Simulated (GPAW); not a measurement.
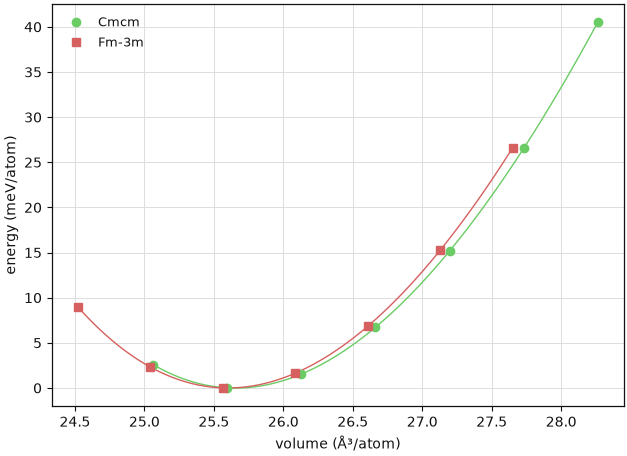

The plot gives the computed energy against volume, with one curve for each structure, for PbS. Each energy curve has its own zero, so the curves don't rank the structures.

How it was computed, with GPAW 26.7.0: PAW DFT in plane waves, on a grid or in atomic orbitals, no spin polarisation; energies at scaled volumes of the given cell, shape and fractions fixed, counted from the fit's minimum, third-order Birch-Murnaghan fit. Level: PBEsol.

occupations Fermi–Dirac; smearing width 0.05 eV; potentials PAW data sets made by gpaw setup for the functional; wave cutoff 600 eV.

Settings that differ: Cmcm: k mesh 7×7×6; Fm-3m: k mesh 8×8×8.

**Order the curves by fitted equilibrium volume, smallest first.**

Fm-3m 25.601, Cmcm 25.655 Å³/atom.

Keep in mind: spin-orbit coupling left out, heavy elements; the atomic fractions, and in a volume scan the shape, are frozen while scaling, which makes layered, chain and framework solids too stiff.

The computed values:

Cmcm:
```json
{"volume (Å³/atom)": "25.06", "energy (meV/atom)": "2.59"}
{"volume (Å³/atom)": "25.60", "energy (meV/atom)": "0.03"}
{"volume (Å³/atom)": "26.13", "energy (meV/atom)": "1.55"}
{"volume (Å³/atom)": "26.66", "energy (meV/atom)": "6.72"}
{"volume (Å³/atom)": "27.20", "energy (meV/atom)": "15.18"}
{"volume (Å³/atom)": "27.73", "energy (meV/atom)": "26.53"}
{"volume (Å³/atom)": "28.26", "energy (meV/atom)": "40.49"}
```

Fm-3m:
```json
{"volume (Å³/atom)": "24.52", "energy (meV/atom)": "8.98"}
{"volume (Å³/atom)": "25.04", "energy (meV/atom)": "2.33"}
{"volume (Å³/atom)": "25.56", "energy (meV/atom)": "0.01"}
{"volume (Å³/atom)": "26.09", "energy (meV/atom)": "1.64"}
{"volume (Å³/atom)": "26.61", "energy (meV/atom)": "6.82"}
{"volume (Å³/atom)": "27.13", "energy (meV/atom)": "15.28"}
{"volume (Å³/atom)": "27.65", "energy (meV/atom)": "26.61"}
```

Of two timed runs behind this (PBEsol equation of state; inputs of 2 to 4 atoms), the shorter took 3.3 min of wall time and the longer 6.2 min, on 1 to 4 threads or MPI ranks of Arm Neoverse N1 or Arm Neoverse V2. The hosts were shared with other jobs, which can slow a run.
